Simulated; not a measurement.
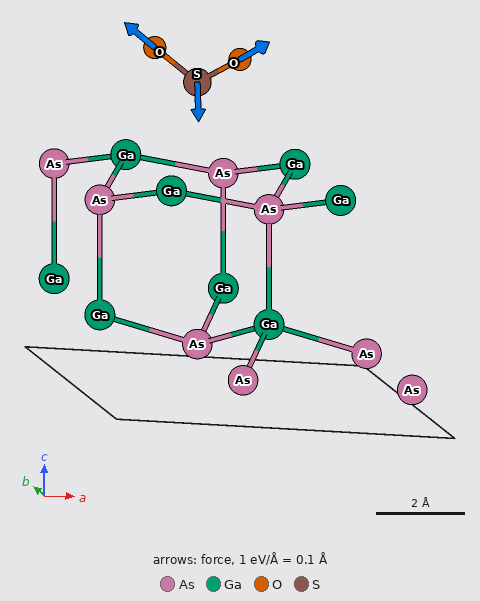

Starting geometry of a slab of composition Ga8As8SO2 (cut from the F-43m phase) with the computed forces as blue arrows. The picture is a ball-and-stick view of the cell of the calculation, outlined in the plane, without the vacuum (origin shifted), seen slightly off an axis.

Case: 1 SO2 a cell, donor, over a hollow As-Ga site. The slab is the (1 1 1) face of GaAs with SO2 on it. 8 atoms are held fixed.

Method: DFT PBE+D3(BJ), scalar-relativistic, plane waves, PAW. Set-up: plane-wave cutoff 420 eV; k-point mesh 2 × 2 × 1; occupations gaussian; smearing width 0.05 eV; no spin polarisation; dipole correction; atoms relaxed in a fixed cell; force threshold 0.04 eV/Å; at most 100 steps.

Is this structure relaxed? If not, where do the atoms go?

It isn't relaxed: the largest force vector, on an O atom, is 9.85 eV/Å. The final displacements have little in common with the starting forces (cosine between the two patterns −0.09). Over 10 geometry steps the energy falls by 1.955 eV per cell of the calculation. Largest force component: 9.5 eV/Å at the start, 0.022 eV/Å at the end. An O atom moves most: 0.88 Å at 42° to the normal (+c side). By element the largest moves are O 0.88 Å, Ga 0.24 Å, As 0.17 Å, S 0.12 Å. The cell doesn't change. Near-neighbour distances that change, for instance: Ga–O 2.985 → 2.009 Å, O–S 1.346 → 1.566 Å, As–Ga 2.702 → 2.532 Å, As–Ga 2.702 → 2.858 Å. New bonds form: Ga–O (2.98 → 2.01 Å). Among the angles between lasting bonds that change: Ga–As–Ga 114.5° → 104.0°, O–S–O 120.0° → 110.6°, Ga–As–Ga 103.8° → 113.0°. The run took 2.7 min on 4 threads of Intel(R) Xeon(R) Platinum 8175M CPU @ 2.50GHz (Skylake/Cascade Lake), with other jobs on the host, peak memory 3.6 GiB.

Limits of the set-up: the k-point mesh is coarse for a cell with partly filled bands; the periodic images lie only 8.0 Å apart, so the values are limited by the cell's size.
